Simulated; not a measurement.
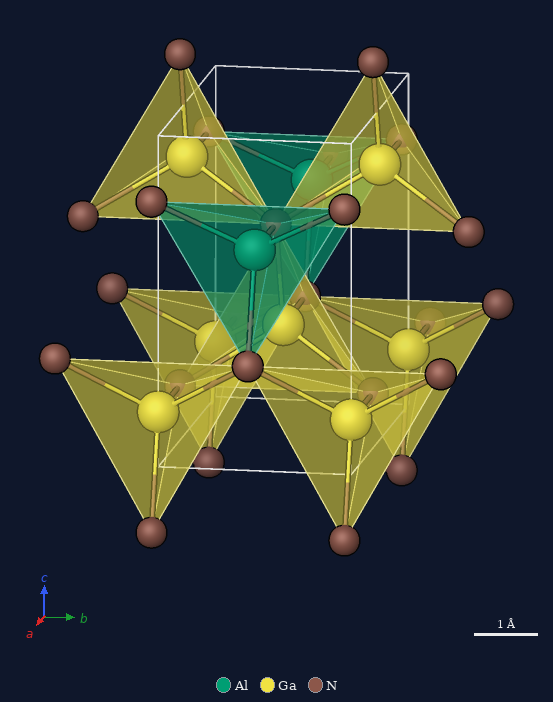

Fig. 1: The input geometry (polyhedral view of the cell of the calculation, seen slightly off an axis; polyhedra are completed across the faces of the cell).

## Band-structure calculation, with input and output: AlGa₃N₄

- system: AlGa₃N₄ (8 atoms in the cell)
- method: DFT, r2SCAN+rVV10, plane waves, PAW, no spin polarisation

The structure derives from a Materials Project entry. The geometry comes from this level: r2scan-rvv10.

## Input file
```yaml
crystal:
  lattice:
    - [5.1298735968, 0.0, 7.82636e-05]
    - [0.0, 3.1574128247, 0.0]
    - [-0.0036227713, 0.0, 5.4663869123]
  atoms:
    - { symbol: Al, position: [0.0005788993, 0.5, 0.6673227825] }
    - { symbol: Ga, position: [0.4991362771, 0.5, 0.3350492908] }
    - { symbol: Ga, position: [0.4991673989, 0.0, 0.8314553846] }
    - { symbol: Ga, position: [0.9998441239, 0.0, 0.166178806] }
    - { symbol: "N", position: [0.1194580444, 0.5, 0.3405488052] }
    - { symbol: "N", position: [0.1173778205, 0.0, 0.8259895527] }
    - { symbol: "N", position: [0.6202959812, 0.0, 0.1661763967] }
    - { symbol: "N", position: [0.6317414648, 0.5, 0.6672799815] }
kpoints:
  mp_grid: { grid: [6, 10, 6] }
  band_path:
    path:
      - [0.0, 0.0, 0.0]
      - [0.0, 0.5, 0.0]
      - [0.0, 0.5, 0.5]
      - [0.0, 0.0, 0.5]
      - [-0.5, 0.0, 0.5]
      - [-0.5, 0.5, 0.5]
      - [-0.5, 0.5, 0.0]
      - [-0.5, 0.0, 0.0]
    npoints: 1
hamiltonian:
  xc: r2scan
  dispersion: rvv10
scf:
  occupations: { method: fermi_dirac, width: 0.03 }
  n_extra_bands: 6
output:
  forces: true
  stress: true
  eigenvalues: true
```

Command:
```bash
dft run input.yaml --threads 4 --pin off --max-ram 4608MiB --backend cpu --events-out ev --progress --plain --runs-dir out
```

## Output
```
scf.n_extra_bands = 6 over 31 filled bands (N_el = 62.0): the run solves 37 bands
Engine: dft, aarch64-unknown-linux-gnu
Pseudopotentials: kind: paw
Pseudopotential: Al, paw, valence charge 3, recommended cutoff 500 eV (meta_gga), Al.paw
Pseudopotential: Ga, paw, valence charge 13, recommended cutoff 500 eV (meta_gga), Ga.paw
Pseudopotential: N, paw, valence charge 5, recommended cutoff 500 eV (meta_gga), N.paw
Functional definition: r2SCAN+rVV10
  parameter k0 = 0.174
  parameter k1 = 0.065
  parameter a1 = 4.9479
  exchange = r2scan_x(k0 = k0, k1 = k1, a1 = a1)
  correlation = r2scan_c + rvv10(11.95, 0.0093)
Crystal: 8 atoms, lattice volume = 88.540 Å³
Basis set: ecut = 500 eV, 2235 PW (Γ), exchange–correlation on 180×108×180 points (64 copies of the dense FFT grid, shifted against one another)
Bands: 37, of which v1, the nominal top of the filled ones, is band 31 counted from 1 (30 counted from 0)
Symmetry: 2 space group operations
Space group: Pm (ITA 6), of the structure as read, at distance tolerance 4.5e-5 Å
k-points: 120 of 360 (time reversal used)
Non-local potential: Al, projectors of the file, l = 0: 2, l = 1: 2, l = 2: 1
Non-local potential: Ga, projectors of the file, l = 0: 2, l = 1: 2, l = 2: 3, l = 3: 1
Non-local potential: N, projectors of the file, l = 0: 2, l = 1: 2, l = 2: 1
PAW form: soft (Blöchl's): semilocal exchange-correlation on the pseudo side does not see the compensation charge
rVV10 density: all electrons in the spheres
PAW frozen core: Al, regenerated for the run's functional (the file was generated under x = pbe(κ = 0.804, μ = 0.2195149727645171), c = pbe(β = 0.06672455060314922))
PAW frozen core: Ga, regenerated for the run's functional (the file was generated under x = pbe(κ = 0.804, μ = 0.2195149727645171), c = pbe(β = 0.06672455060314922))
PAW frozen core: N, regenerated for the run's functional (the file was generated under x = pbe(κ = 0.804, μ = 0.2195149727645171), c = pbe(β = 0.06672455060314922))
PAW one-centre angular grid: Al, 302 points (default); XC on 160 Gauss nodes
PAW one-centre angular grid: Ga, 590 points (default); XC on 160 Gauss nodes
PAW one-centre angular grid: N, 302 points (default); XC on 160 Gauss nodes
Initial density: superposition of atomic densities (neutral atoms: chi_scale 0, normalization atom), corrected by the library's trained network
Initial wavefunctions: pseudopotential atomic-orbital guess
Functional: x = r2scan, c = r2scan + rvv10(b = 11.95, C = 0.0093); τ floored in thin density (d = 2e-4 eV/Å³)
SCF iter   1: F=—  HF=-13452.777245 eV  |F-HF|=—  |Δ(HF+E_count)|=         —  Δρ=1.07e-2  dr2=4.23e-2  dr2_τ=4.29e-1  ethr=1.77e-3  ⟨swp⟩=6.8  Hψ=18201  notcnv=0  defer=1
preconditioner: auto → Resta (q_TF=auto, 2.571 Å⁻¹)  ε∞=4.5  [insulator: Δε(μ)=2.838 eV  Ē_g=16.659 eV  σ=0.030 eV  W_gap=1.00  n_scr=22 (ndim 8)  ℏωp=31.1 eV  f_vac=0.000  D(μ)=0.00/eV (n_scr^D=0)  ε∞_Penn≈4.5]
SCF iter   2: F=—  HF=-13452.944973 eV  |F-HF|=—  |Δ(HF+E_count)|=   1.68e-1  Δρ=5.34e-3  dr2=1.69e-2  dr2_τ=6.81e-4  ethr=6.83e-5  ⟨swp⟩=3.0  Hψ=10147  notcnv=0  defer=205
SCF iter   3: F=—  HF=-13452.943149 eV  |F-HF|=—  |Δ(HF+E_count)|=   1.82e-3  Δρ=3.39e-3  dr2=4.96e-3  dr2_τ=1.58e-4  ethr=2.72e-5  ⟨swp⟩=3.0  Hψ=8170  notcnv=0  defer=205
SCF iter   4: F=—  HF=-13452.942874 eV  |F-HF|=—  |Δ(HF+E_count)|=   2.75e-4  Δρ=9.24e-4  dr2=5.32e-4  dr2_τ=2.14e-5  ethr=8.01e-6  ⟨swp⟩=1.0  Hψ=4238  notcnv=0  defer=205
SCF iter   5: F=—  HF=-13452.942787 eV  |F-HF|=—  |Δ(HF+E_count)|=   8.69e-5  Δρ=1.73e-4  dr2=2.25e-5  dr2_τ=3.30e-6  ethr=8.58e-7  ⟨swp⟩=2.2  Hψ=7844  notcnv=0  defer=205
SCF iter   6: F=—  HF=-13452.942785 eV  |F-HF|=—  |Δ(HF+E_count)|=   2.51e-6  Δρ=4.94e-5  dr2=2.86e-6  dr2_τ=1.93e-7  ethr=3.63e-8  ⟨swp⟩=2.0  Hψ=7396  notcnv=0  defer=205
SCF iter   7: F=—  HF=-13452.942784 eV  |F-HF|=—  |Δ(HF+E_count)|=   2.44e-7  Δρ=1.77e-5  dr2=2.99e-7  dr2_τ=1.22e-8  ethr=4.61e-9  ⟨swp⟩=2.5  Hψ=6686  notcnv=0  defer=205
SCF iter   8: F=-13452.942784 eV  HF=-13452.942784 eV  |F-HF|=4.29e-8  |Δ(HF+E_count)|=   3.53e-8  Δρ=5.97e-6  dr2=3.06e-8  dr2_τ=3.78e-9  ethr=1.61e-10  ⟨swp⟩=9.4  Hψ=19238  notcnv=0
SCF 1 converged in 8 iterations: F = -13452.942784 eV  dr2 = 3.06e-8
  greatest PAW one-centre occupation: 0.995 electrons in one spin orbital (limit 2), on the Ga atom at site 3 (counted from 0), in its partial waves of l = 2
```

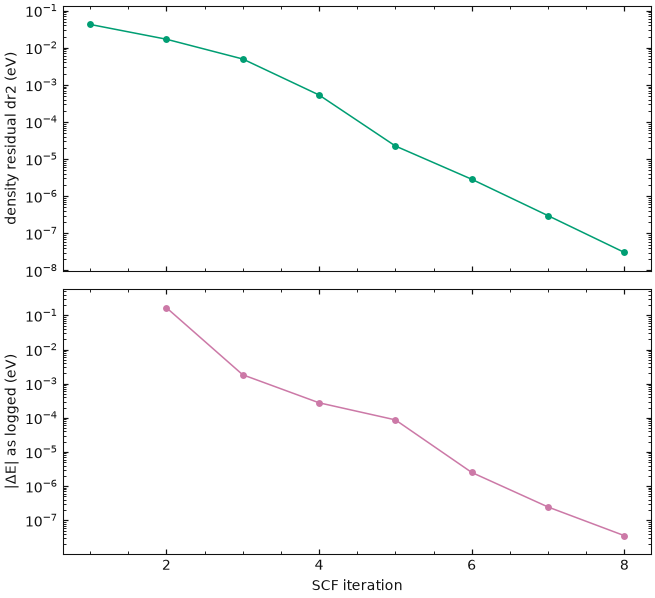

Fig. 2: Convergence of the self-consistent field: density residual dr2 and size of the energy change against the SCF iteration. The residual falls at every step.

```
NSCF: frozen V_eff on 8 k-points
SCF converged after 8 iterations
Free energy (F): -13452.942784 eV
Harris-Foulkes:  -13452.942784 eV  (|F-HF|=4.29e-8)
Internal energy: -13452.942784 eV  (E = F + TS)
E sigma→0 (E₀):  -13452.942784 eV
Fermi energy:    10.425214 eV
--- Per-component energies (eV) ---
  E_band       = -40.923571
  E_kinetic    = 902.477030
  E_local      = -6600.714210  (includes V_loc(G=0)·N_el)
  E_nonlocal   = 1483.439126
  E_hartree    = 3036.725094
  E_xc         = -459.753470
  E_vxc        = -549.187236  (∫ρ·V_xc dr)
  E_paw        = -7014.280947  (= ΣΔE_a)
  E_vpaw       = -1380.316469  (= ΣTr[D̂ρ^β])
  E_aug_tail   = 0.000011  (compensation charges beyond the density's cutoff)
  E_vtau       = 29.924179  (kinetic-family band-sum trace: ∫τ·v_τ [+ j·A + Jᵃ·Aᵃ] dr)
  E_ewald      = -4798.697843
  E_core_change = -2.137576  (= ΣΔE_core)
  E_smearing   = -0.000000  (= −TS)
  E_closure    = -0.000000  (closes the sum)
  Σ components = -13452.942784   (vs F -13452.942784, Δ=0.00e0)
--- Forces (eV/Å), atoms counted from 1 ---
  atom   1  Al    -0.00098219     0.00000000    -0.00071805
  atom   2  Ga    -0.00024544     0.00000000    -0.00143846
  atom   3  Ga    -0.00030756     0.00000000     0.00099246
  atom   4  Ga     0.00193891     0.00000000     0.00019241
  atom   5  N     -0.00052727    -0.00000000     0.00139223
  atom   6  N     -0.00022757    -0.00000000    -0.00137442
  atom   7  N     -0.00202405     0.00000000     0.00026328
  atom   8  N      0.00241957     0.00000000     0.00065491
  max |Σ_I F_I| component: 4.44e-5 eV/Å
--- Stress (GPa, compression-positive) ---
        0.013254       0.000000      -0.000634
        0.000000       0.011079       0.000000
       -0.000695       0.000000       0.021163
  P = ⅓ Tr σ = 0.0152 GPa (0.152 kbar)
--- Band table (eV; the first three rows and the last of 120) ---
  k-point 0: bands = ["-7.7159", "-6.6989", "-6.4987", "-6.1907", "-4.7178", "-4.7177", "-4.7016", "-4.6520", "-4.5989", "-4.5526", "-4.5442", "-4.4950", "-4.4411", "-4.3878", "-4.3856", "-4.3293", "-3.6256", "-3.5349", "-2.9910", "1.9381", "2.6064", "3.8718", "4.8404", "6.2617", "6.7699", "7.7842", "7.8927", "8.0990", "8.8784", "8.9360", "8.9697", "11.8576", "14.2726", "14.8201", "15.3067", "16.0842", "18.8718"]
  k-point 1: bands = ["-7.6426", "-6.7341", "-6.5042", "-6.2040", "-4.7174", "-4.7094", "-4.6858", "-4.6473", "-4.5969", "-4.5544", "-4.5473", "-4.4953", "-4.4448", "-4.3986", "-4.3904", "-4.3338", "-3.8716", "-3.4678", "-2.9360", "2.0491", "2.8428", "4.0533", "4.6164", "6.3506", "7.1118", "7.4209", "7.7035", "8.1012", "8.3727", "8.8330", "8.9137", "12.3686", "14.6375", "14.9001", "15.4687", "16.1442", "18.6755"]
  k-point 2: bands = ["-7.4409", "-6.8837", "-6.4943", "-6.2309", "-4.7123", "-4.6947", "-4.6378", "-4.6290", "-4.5969", "-4.5626", "-4.5465", "-4.4961", "-4.4548", "-4.4219", "-4.4023", "-4.3402", "-4.2160", "-3.3716", "-2.9537", "2.3612", "3.2679", "4.0296", "5.0563", "6.3155", "6.5993", "7.2986", "7.4084", "7.7376", "8.2108", "8.6451", "8.7608", "13.3191", "14.7620", "15.4344", "15.8766", "16.5190", "17.9879"]
  k-point 119: bands = ["-6.6426", "-6.4651", "-6.3775", "-6.0009", "-4.6879", "-4.6565", "-4.5780", "-4.5729", "-4.5427", "-4.5303", "-4.4870", "-4.4472", "-4.4306", "-4.3522", "-4.3400", "-3.7814", "-3.3249", "-3.2410", "-3.1074", "2.1766", "2.3028", "2.3459", "3.0477", "6.8120", "6.9319", "7.0658", "7.0781", "7.1466", "7.1938", "7.2696", "7.2850", "13.9279", "13.9815", "14.0381", "14.4532", "16.9127", "17.6030"]
```

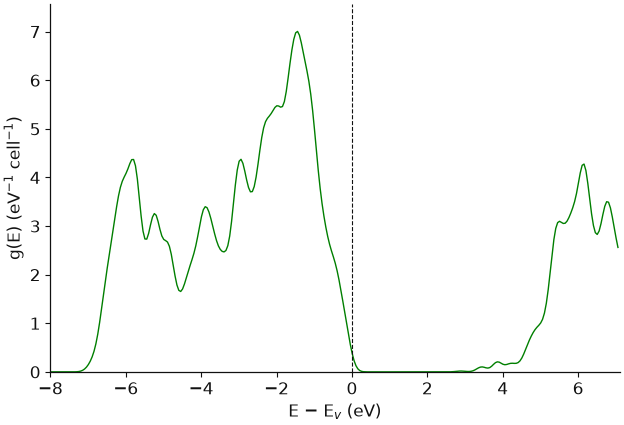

Fig. 3: Density of states (the curve is built from the levels of the k mesh with Gaussians 0.3 eV wide, which also blur the band edges), with energies from the valence-band top. There is a gap of 2.89 eV on the k-point mesh. Small ripples come from the finite k-point mesh.

## Key numbers

```tsv
quantity	value
outcome	converged
space group (tolerance 0.01 Å)	Pm (6)
electrons treated	62
free energy	−13452.9428 eV
Fermi energy	10.425 eV
gap on the k-point mesh	2.89 eV
pressure	0.02 GPa
largest force (length of the vector)	0.003 eV/Å
hardware	4 threads of Arm Neoverse V1, 24 GiB of memory available, shared host
wall time	32 s (CPU time 2.1 min)
peak memory	0.81 GiB
```
